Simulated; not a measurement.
## CdTe: geometry relaxation

- system: CdTe (F-43m, 2 atoms in the cell)
- method: DFT PBE, scalar-relativistic, plane waves, PAW, no spin polarisation

The structure comes from a database or a generator, so it may or may not be a known phase. Figures and captions count atoms from 1; the log counts them from 0 in places.

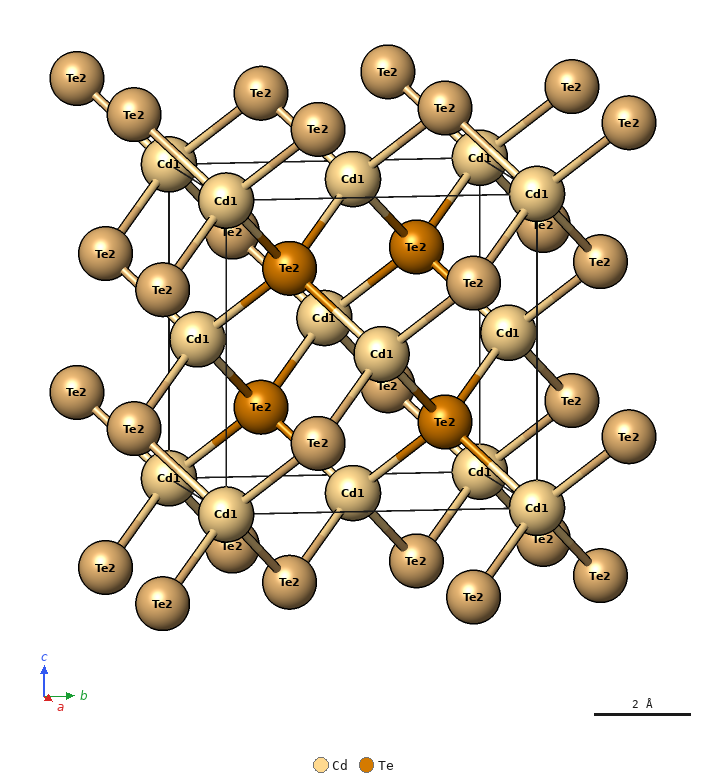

Figure 1. The input geometry (ball-and-stick view of the cell 4 times as large as that of the calculation, set on its symmetry axes, seen slightly off an axis; neighbours outside the cell are drawn fainter; atoms are numbered from 1 in the order of the input). Near neighbours in the crystal (not all of them lie inside the picture): Cd has 4 Te at 2.87 Å; Te has 4 Cd at 2.87 Å.

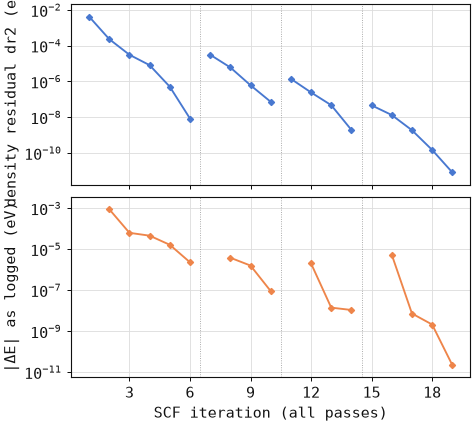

Figure 2. Convergence of the self-consistent field: density residual dr2 and size of the energy change against the SCF iteration. The dotted lines part the SCF passes of the relaxation: geometry steps, rejected trials and re-solves on a re-selected basis. The passes take 6, 4, 4 and 5 iterations.

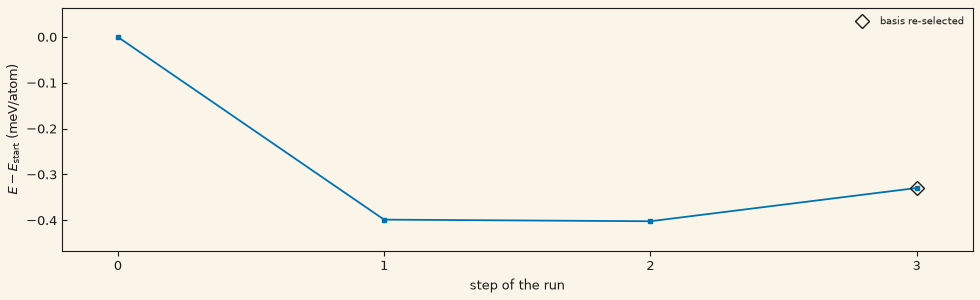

Figure 3. Progress of the relaxation, step by step (the first geometry is step 0 here and step 1 in the log). The atoms keep their places relative to the cell (all moves are under 0.005 Å). The energy falls by 0.4 meV per atom in 2 geometry steps. All forces vanish by symmetry, so only the cell relaxes. The pressure goes from −0.32 to 0.00 GPa. A last SCF at the same geometry on a re-selected plane-wave basis shifts the energy by +0.1 meV per atom.

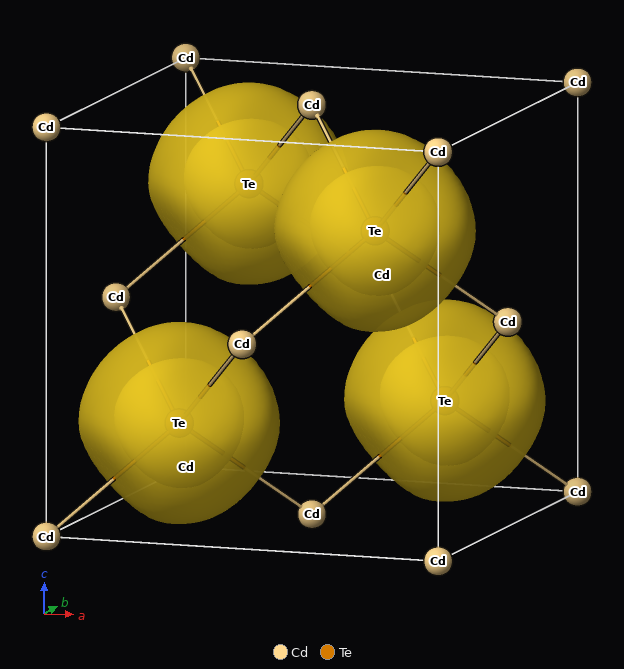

Figure 4. Isosurface of the electron localisation function at 0.55 (yellow), seen slightly off an axis. Core shells and regions of very low density are left out. Sticks mark near contacts. The outline is the cell set on symmetry axes. Values along some short contacts: Cd–Te (2.87 Å): the ELF peaks at about 0.70 in the valence shell of Te, 1.2 Å from its nucleus, and drops to about 0.15 between the two atoms. The fields are those of the smooth PAW valence density.

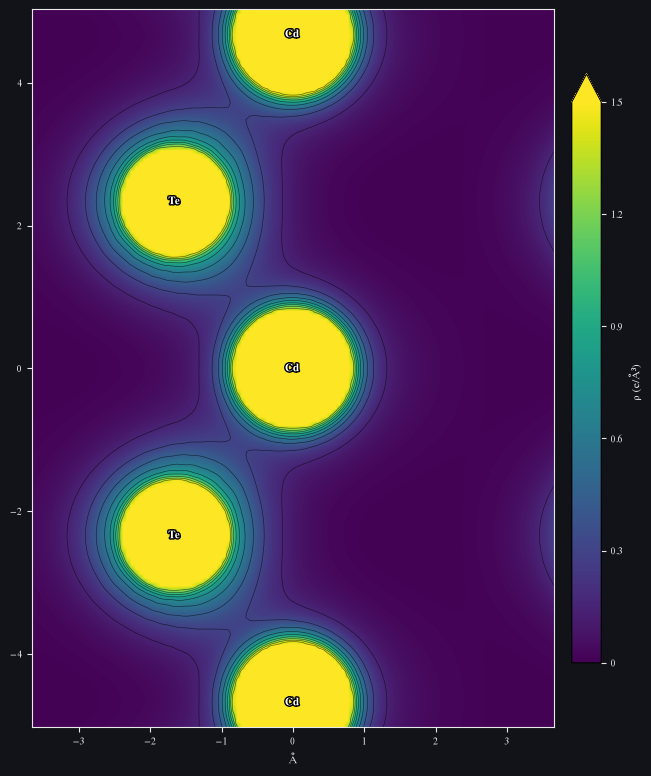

Figure 5. Valence charge density (pseudo) on the (110) plane of the conventional cell. Cd–Te (2.87 Å): ρ at the midpoint is about 0.32 e/Å³. Away from the nuclei the density in this plane falls to 0.006 e/Å³ at its lowest.

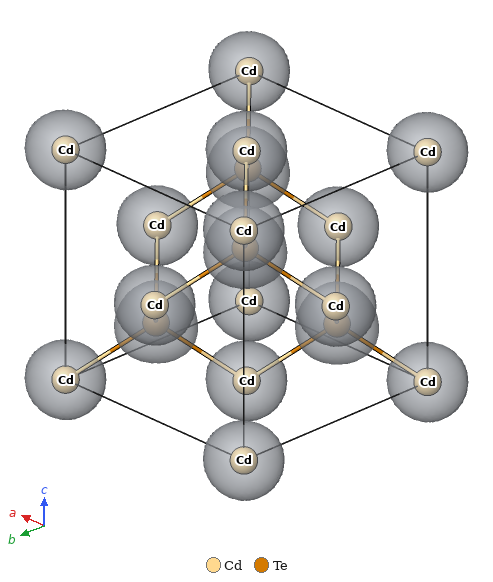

Figure 6. Isosurface of the valence charge density (pseudo) at 0.5 e/Å³ (grey), seen at an oblique angle. Sticks mark near contacts. The outline is the cell set on symmetry axes. At this value the density breaks into separate islands; it holds about 80 % of the electrons treated as valence (semicore included). It is pinched off along the Cd–Te (2.87 Å) contacts. On the grid the lowest density along these lines, outside the cores, is 0.31 e/Å³ (Cd–Te, 2.87 Å).

The input that produced these results follows, with the program's output.

The input
```yaml
crystal:
  lattice:
    - [0.0, 3.3192710678, 3.3192710678]
    - [3.3192710678, 0.0, 3.3192710678]
    - [3.3192710678, 3.3192710678, 0.0]
  atoms:
    - { symbol: Cd, position: [0.0, 0.0, 0.0] }
    - { symbol: Te, position: [0.75, 0.75, 0.75] }
basis:
  ecutwfc: 420
kpoints:
  mp_grid: { grid: [10, 10, 10] }
hamiltonian:
  xc: pbe
scf:
  occupations: { method: gaussian, width: 0.02 }
output:
  forces: true
  stress: true
  eigenvalues: true
  write_density: true
  write_potential: true
  elf: true
  volumetric_format: npy
relax:
  adjacent_minimum: "off"
  f_tol: 0.01
  max_steps: 80
  cell: { stress_tol: 0.05 }
```

Launched with:
```bash
dft run input.yaml --threads 1 --pin off --max-ram 2560MiB --backend cpu --events-out ev --progress --plain --runs-dir out
```

What the program printed
```
Engine: dft, x86_64-unknown-linux-gnu
Pseudopotentials: kind: paw
Pseudopotential: Cd, paw, valence charge 20, recommended cutoff 420 eV (normal), Cd.paw
Pseudopotential: Te, paw, valence charge 16, recommended cutoff 420 eV (normal), Te.paw
Functional definition: PBE
  parameter kappa = 0.804
  parameter beta = 0.06672455060314922
  exchange = pbe_x(kappa = kappa, mu = beta*pi^2/3)
  correlation = pbe_c(beta = beta)
Crystal: 2 atoms, lattice volume = 73.141 Å³
Basis set: ecut = 420 eV, 1459 PW (Γ), exchange–correlation on 64×64×64 points (8 copies of the dense FFT grid, shifted against one another)
Bands: 22, of which v1, the nominal top of the filled ones, is band 18 counted from 1 (17 counted from 0)
Symmetry: 24 space group operations
Space group: F-43m (ITA 216), of the structure as read, at distance tolerance 4.2e-5 Å
k-points: 47 of 1000 (time reversal used)
Non-local potential: Cd, projectors of the file, l = 0: 3, l = 1: 2, l = 2: 2, l = 3: 1
Non-local potential: Te, projectors of the file, l = 0: 2, l = 1: 2, l = 2: 2, l = 3: 2
PAW form: soft (Blöchl's): semilocal exchange-correlation on the pseudo side does not see the compensation charge
PAW one-centre angular grid: Cd, 590 points (default); XC on 64 Gauss nodes
PAW one-centre angular grid: Te, 590 points (default); XC on 64 Gauss nodes
Initial density: superposition of atomic densities (neutral atoms: chi_scale 0, normalization atom), corrected by the library's trained network
Initial wavefunctions: pseudopotential atomic-orbital guess
Functional: x = pbe(κ = 0.804, μ = 0.2195149727645171), c = pbe(β = 0.06672455060314922)
SCF iter   1: F=—  HF=-15235.339533 eV  |F-HF|=—  |Δ(HF+E_count)|=         —  Δρ=1.48e-3  dr2=4.17e-3  ethr=1.77e-3  ⟨swp⟩=6.2  Hψ=4922  notcnv=0
preconditioner: auto → none  [insulator: Δε(μ)=0.532 eV  Ē_g=11.128 eV  σ=0.020 eV  W_gap=1.00  n_scr=14 (ndim 8)  ℏωp=18.4 eV  f_vac=0.209  D(μ)=0.00/eV (n_scr^D=0)  ε∞_Penn≈3.7]
SCF iter   2: F=—  HF=-15235.338653 eV  |F-HF|=—  |Δ(HF+E_count)|=   8.79e-4  Δρ=5.51e-4  dr2=2.28e-4  ethr=1.16e-5  ⟨swp⟩=2.8  Hψ=2097  notcnv=0
SCF iter   3: F=—  HF=-15235.338715 eV  |F-HF|=—  |Δ(HF+E_count)|=   6.18e-5  Δρ=1.97e-4  dr2=3.04e-5  ethr=6.34e-7  ⟨swp⟩=3.0  Hψ=2000  notcnv=0
SCF iter   4: F=—  HF=-15235.338760 eV  |F-HF|=—  |Δ(HF+E_count)|=   4.49e-5  Δρ=8.81e-5  dr2=7.96e-6  ethr=8.43e-8  ⟨swp⟩=2.4  Hψ=1634  notcnv=0
SCF iter   5: F=—  HF=-15235.338776 eV  |F-HF|=—  |Δ(HF+E_count)|=   1.61e-5  Δρ=2.42e-5  dr2=4.96e-7  ethr=2.21e-8  ⟨swp⟩=2.0  Hψ=1457  notcnv=0
SCF iter   6: F=-15235.338778 eV  HF=-15235.338778 eV  |F-HF|=3.99e-8  |Δ(HF+E_count)|=   2.26e-6  Δρ=3.06e-6  dr2=8.22e-9  ethr=2.78e-10  ⟨swp⟩=12.0  Hψ=7452  notcnv=0
SCF 1 converged in 6 iterations: F = -15235.338778 eV  dr2 = 8.22e-9
  greatest PAW one-centre occupation: 1.000 electrons in one spin orbital (limit 2), on the Cd atom at site 0 (counted from 0), in its partial waves of l = 0
relax step   1: F+E_penalty+E_count = -15235.33877819 eV  Δ(F+E_penalty+E_count) = +0.000e0 eV  max|allowed force component| = 8.327e-17 eV/Å  Δτ_max = 0.0000 Å  P = -0.315 GPa  Ω = 73.141 Å³  (6 SCF iters, dr2 threshold 1.00e-7 eV, accepted)
Crystal: 2 atoms, lattice volume = 72.305 Å³
Basis set: ecut = 420 eV, 1411 PW (Γ), exchange–correlation on 64×64×64 points (8 copies of the dense FFT grid, shifted against one another)
Initial density: handed on by an earlier stage of this run
Initial wavefunctions: those handed on with the density
iter 1 solved again at ethr=8.52e-8 eV; its pass at ethr=3.10e-3 eV (dr2=3.07e-5 eV) is discarded
SCF iter   1: F=—  HF=-15235.339578 eV  |F-HF|=—  |Δ(HF+E_count)|=         —  Δρ=2.02e-4  dr2=3.06e-5  ethr=8.52e-8  ⟨swp⟩=3.0  Hψ=6225  notcnv=0
preconditioner: auto → none  [insulator: Δε(μ)=0.590 eV  Ē_g=11.158 eV  σ=0.020 eV  W_gap=1.00  n_scr=14 (ndim 8)  ℏωp=18.5 eV  f_vac=0.202  D(μ)=0.00/eV (n_scr^D=0)  ε∞_Penn≈3.8]
SCF iter   2: F=—  HF=-15235.339574 eV  |F-HF|=—  |Δ(HF+E_count)|=   3.76e-6  Δρ=8.93e-5  dr2=5.93e-6  ethr=8.51e-8  ⟨swp⟩=1.6  Hψ=1069  notcnv=0
SCF iter   3: F=—  HF=-15235.339576 eV  |F-HF|=—  |Δ(HF+E_count)|=   1.56e-6  Δρ=2.59e-5  dr2=5.98e-7  ethr=1.65e-8  ⟨swp⟩=2.0  Hψ=1457  notcnv=0
SCF iter   4: F=-15235.339575 eV  HF=-15235.339575 eV  |F-HF|=2.59e-8  |Δ(HF+E_count)|=   8.87e-8  Δρ=1.00e-5  dr2=7.10e-8  ethr=5.56e-10  ⟨swp⟩=11.6  Hψ=7916  notcnv=0
SCF 2 converged in 4 iterations: F = -15235.339575 eV  dr2 = 7.10e-8
relax step   2: F+E_penalty+E_count = -15235.33957543 eV  Δ(F+E_penalty+E_count) = -7.972e-4 eV  max|allowed force component| = 2.458e-17 eV/Å  Δτ_max = 0.0000 Å  P = +0.081 GPa  Ω = 72.305 Å³  energy of the carried Pulay correction = +1.762e-4 eV  (4 SCF iters, dr2 threshold 2.00e-7 eV, accepted)
Crystal: 2 atoms, lattice volume = 72.475 Å³
iter 1 solved again at ethr=2.12e-8 eV; its pass at ethr=3.10e-3 eV (dr2=7.64e-6 eV) is discarded
SCF iter   1: F=—  HF=-15235.339584 eV  |F-HF|=—  |Δ(HF+E_count)|=         —  Δρ=3.92e-5  dr2=1.37e-6  ethr=2.12e-8  ⟨swp⟩=3.0  Hψ=5875  notcnv=0
preconditioner: auto → none  [insulator: Δε(μ)=0.586 eV  Ē_g=11.149 eV  σ=0.020 eV  W_gap=1.00  n_scr=14 (ndim 8)  ℏωp=18.5 eV  f_vac=0.205  D(μ)=0.00/eV (n_scr^D=0)  ε∞_Penn≈3.8]
SCF iter   2: F=—  HF=-15235.339582 eV  |F-HF|=—  |Δ(HF+E_count)|=   1.98e-6  Δρ=1.76e-5  dr2=2.37e-7  ethr=3.81e-9  ⟨swp⟩=2.0  Hψ=1442  notcnv=0
SCF iter   3: F=—  HF=-15235.339582 eV  |F-HF|=—  |Δ(HF+E_count)|=   1.38e-8  Δρ=6.64e-6  dr2=4.59e-8  ethr=6.58e-10  ⟨swp⟩=2.0  Hψ=1457  notcnv=0
SCF iter   4: F=-15235.339582 eV  HF=-15235.339582 eV  |F-HF|=2.16e-10  |Δ(HF+E_count)|=   1.06e-8  Δρ=1.83e-6  dr2=1.89e-9  ethr=4.61e-11  ⟨swp⟩=8.3  Hψ=6185  notcnv=0
SCF 3 converged in 4 iterations: F = -15235.339582 eV  dr2 = 1.89e-9
relax step   3: F+E_penalty+E_count = -15235.33958164 eV  Δ(F+E_penalty+E_count) = -6.214e-6 eV  max|allowed force component| = 2.660e-17 eV/Å  Δτ_max = 0.0000 Å  P = -0.001 GPa  Ω = 72.475 Å³  energy of the carried Pulay correction = +1.401e-4 eV  (4 SCF iters, dr2 threshold 1.66e-8 eV, accepted)
Initial wavefunctions: pseudopotential atomic-orbital guess (no wavefunctions were taken with the density)
iter 1 solved again at ethr=9.56e-8 eV; its pass at ethr=3.10e-3 eV (dr2=3.44e-5 eV) is discarded
SCF iter   1: F=—  HF=-15235.339432 eV  |F-HF|=—  |Δ(HF+E_count)|=         —  Δρ=1.80e-5  dr2=4.50e-8  ethr=9.56e-8  ⟨swp⟩=4.0  Hψ=7740  notcnv=0
SCF iter   2: F=—  HF=-15235.339437 eV  |F-HF|=—  |Δ(HF+E_count)|=   5.29e-6  Δρ=7.84e-6  dr2=1.29e-8  ethr=1.25e-10  ⟨swp⟩=2.9  Hψ=2089  notcnv=0
SCF iter   3: F=—  HF=-15235.339437 eV  |F-HF|=—  |Δ(HF+E_count)|=   7.12e-9  Δρ=3.52e-6  dr2=1.82e-9  ethr=3.59e-11  ⟨swp⟩=2.0  Hψ=1338  notcnv=0
SCF iter   4: F=—  HF=-15235.339437 eV  |F-HF|=—  |Δ(HF+E_count)|=   2.07e-9  Δρ=5.13e-7  dr2=1.44e-10  ethr=5.05e-12  ⟨swp⟩=2.0  Hψ=1833  notcnv=0
SCF iter   5: F=-15235.339437 eV  HF=-15235.339437 eV  |F-HF|=9.09e-12  |Δ(HF+E_count)|=  2.18e-11  Δρ=1.95e-7  dr2=7.94e-12  ethr=1.00e-12  ⟨swp⟩=5.4  Hψ=4928  notcnv=0
SCF 4 converged in 5 iterations: F = -15235.339437 eV  dr2 = 7.94e-12
relax step   4: F+E_penalty+E_count = -15235.33943694 eV  Δ(F+E_penalty+E_count) = +1.447e-4 eV  max|allowed force component| = 2.949e-17 eV/Å  Δτ_max = 0.0000 Å  P = -0.001 GPa  Ω = 72.475 Å³  stress off target by 9.06e-4 GPa  SCF on the basis re-selected at this cell (its energy is not comparable with the rows above)  (5 SCF iters)
basis re-selected at this cell: Δ(F+E_penalty+E_count) = +1.447e-4 eV, ΔP = +0.001 GPa vs the last step (what re-selecting the basis moved, of the pressure what is left beyond the Pulay correction that the steps carried, after the strain that the cell walked since its last selection, with what the two solves' SCF thresholds leave and, on support functions, any second-order correction that the steps lacked; it is no measure of the basis error at this ecutwfc). This SCF's stress stands 9.06e-4 GPa from its target on what of the cell is left free (relax.cell.stress_tol is 5.00e-2 GPa) and its largest allowed force component is 2.95e-17 eV/Å (relax.f_tol is 1.00e-2 eV/Å): within both
SCF converged after 5 iterations
Free energy (F): -15235.339437 eV
Harris-Foulkes:  -15235.339437 eV  (|F-HF|=9.09e-12)
Internal energy: -15235.339437 eV  (E = F + TS)
E sigma→0 (E₀):  -15235.339437 eV
Fermi energy:    6.893765 eV
--- Per-component energies (eV) ---
  E_band       = -815.168616
  E_kinetic    = 684.549389
  E_local      = -5555.696927  (includes V_loc(G=0)·N_el)
  E_nonlocal   = -276.748139
  E_hartree    = 2789.301208
  E_xc         = -300.460122
  E_vxc        = -324.987445  (∫ρ·V_xc dr)
  E_paw        = -8746.035063  (= ΣΔE_a)
  E_vpaw       = -920.887690  (= ΣTr[D̂ρ^β])
  E_aug_tail   = -0.000159  (compensation charges beyond the density's cutoff)
  E_ewald      = -3830.249625
  E_smearing   = -0.000000  (= −TS)
  E_closure    = -0.000000  (closes the sum)
  Σ components = -15235.339437   (vs F -15235.339437, Δ=0.00e0)
--- Forces (eV/Å), atoms counted from 1 ---
  atom   1  Cd    -0.00000000     0.00000000     0.00000000
  atom   2  Te     0.00000000    -0.00000000    -0.00000000
  max |Σ_I F_I| component: 5.44e-17 eV/Å
--- Stress (GPa, compression-positive) ---
       -0.000906      -0.000000      -0.000000
       -0.000000      -0.000906       0.000000
       -0.000000       0.000000      -0.000906
  P = ⅓ Tr σ = -0.0009 GPa (-0.009 kbar)
--- Band table (eV; the first three rows and the last of 47) ---
  k-point 0: bands = ["-95.3762", "-56.4383", "-56.4383", "-56.4383", "-29.2903", "-29.2903", "-29.2903", "-29.2844", "-29.2844", "-4.2330", "-1.4801", "-1.4801", "-1.4801", "-1.2628", "-1.2628", "6.6006", "6.6006", "6.6006", "7.1861", "11.2546", "11.2546", "11.2546"]
  k-point 1: bands = ["-95.3762", "-56.4383", "-56.4383", "-56.4383", "-29.2903", "-29.2903", "-29.2903", "-29.2844", "-29.2844", "-4.2003", "-1.4740", "-1.4740", "-1.4532", "-1.2633", "-1.2633", "5.7060", "6.5215", "6.5215", "7.9055", "11.1903", "11.3842", "11.3842"]
  k-point 2: bands = ["-95.3762", "-56.4384", "-56.4383", "-56.4383", "-29.2903", "-29.2902", "-29.2902", "-29.2843", "-29.2843", "-4.1143", "-1.4590", "-1.4590", "-1.3673", "-1.2636", "-1.2636", "4.5734", "6.3317", "6.3317", "8.4159", "11.4688", "11.6565", "11.6565"]
  k-point 46: bands = ["-95.3762", "-56.4384", "-56.4384", "-56.4384", "-29.2904", "-29.2901", "-29.2899", "-29.2844", "-29.2841", "-3.7898", "-1.3758", "-1.3703", "-1.2927", "-1.2567", "-0.7836", "2.7003", "4.5611", "4.6862", "10.4490", "10.8580", "12.6167", "13.1717"]
--- Relaxed structure (3 steps of the walk, 3 accepted, 1 SCFs on fresh bases) ---
  F+E_penalty+E_count = -15235.33943694 eV   max|allowed force component| = 2.949e-17 eV/Å   (the final SCF, on the basis selected at the relaxed cell)
  cell:  # Å, volume = 72.4750 Å³
    - [-7.133520846053823e-34, 3.3091730125701297, 3.3091730125701297]
    - [3.3091730125701297, 5.4520480751982814e-33, 3.3091730125701297]
    - [3.3091730125701297, 3.3091730125701297, 8.509271294935636e-33]
  atoms:
    - { symbol: Cd, position: [6.841840712520716e-34, -9.211100040531424e-34, -8.582521035140829e-34] }
    - { symbol: Te, position: [0.75, 0.75, 0.75] }
```

Trajectory as extended XYZ (Å, eV, eV/Å), 4 frames, from step=1 to step=4
```
2
Lattice="0.0000 3.3193 3.3193 3.3193 0.0000 3.3193 3.3193 3.3193 0.0000" Properties=species:S:1:pos:R:3:forces:R:3 step=1 energy=-15235.33878 pressure_GPa=-0.32
Cd    0.0000    0.0000    0.0000    0.0000   0.0000   0.0000
Te    4.9789    4.9789    4.9789    0.0000   0.0000   0.0000
2
Lattice="0.0000 3.3066 3.3066 3.3066 0.0000 3.3066 3.3066 3.3066 0.0000" Properties=species:S:1:pos:R:3:forces:R:3 step=2 energy=-15235.33957 pressure_GPa=0.08
Cd    0.0000    0.0000    0.0000    0.0000   0.0000   0.0000
Te    4.9599    4.9599    4.9599    0.0000   0.0000   0.0000
2
Lattice="0.0000 3.3092 3.3092 3.3092 0.0000 3.3092 3.3092 3.3092 0.0000" Properties=species:S:1:pos:R:3:forces:R:3 step=3 energy=-15235.33958 pressure_GPa=-0.00
Cd    0.0000    0.0000    0.0000    0.0000   0.0000   0.0000
Te    4.9638    4.9638    4.9638    0.0000   0.0000   0.0000
2
Lattice="0.0000 3.3092 3.3092 3.3092 0.0000 3.3092 3.3092 3.3092 0.0000" Properties=species:S:1:pos:R:3:forces:R:3 step=4 energy=-15235.33944 pressure_GPa=-0.00
Cd    0.0000    0.0000    0.0000    0.0000   0.0000   0.0000
Te    4.9638    4.9638    4.9638    0.0000   0.0000   0.0000
```

Key numbers

| quantity | value |
| --- | --- |
| outcome | converged |
| space group (tolerance 0.01 Å) | F-43m (216) |
| electrons treated | 36 |
| free energy | −15235.3394 eV |
| Fermi energy | 6.894 eV |
| gap on the k-point mesh | 0.59 eV |
| pressure | 0.00 GPa |
| final volume | 72.48 Å³ |
| largest force (length of the vector) at the end | under 0.001 eV/Å |
| final cell | a = 4.680 Å, b = 4.680 Å, c = 4.680 Å, α = 60.00°, β = 60.00°, γ = 60.00° |
| hardware | 1 thread of Intel Xeon @ 2.50GHz (Skylake/Cascade Lake), 189 GiB of memory available, shared host |
| wall time | 91 s |
| peak memory | 0.42 GiB |
